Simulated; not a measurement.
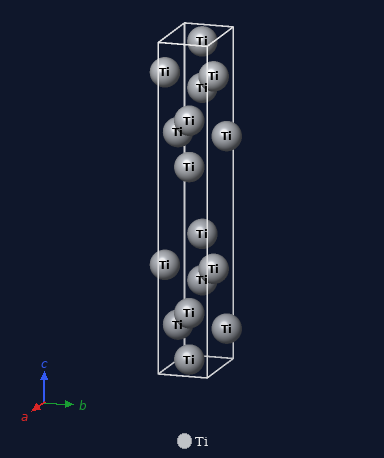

View slightly off an axis, drawn as a spheres-only model. Thin lines show the conventional unit cell, with boundary atoms drawn in all their periodic places.

The lattice constants are a = 4.515 Å, b = 2.799 Å, c = 18.641 Å, α = 90.00°, β = 90.00°, γ = 90.00°.

Count the atoms in the cell.

Answer. 12 (titanium), counting shared atoms by their share.

Space group?

Answer. Pmma (No. 51).

Origin of the cell: a structure listed in the Materials Project. The crystal was then opened or pressed together across a cut. It was run through an electronic-structure code as a DFT input.

The PBEsol single point behind this (12 atoms in its input) took 82 s of wall time on 2 threads of Arm Neoverse V1, with a peak memory of 1.6 GiB. The host was shared, so the time is rough. The program was a development build.
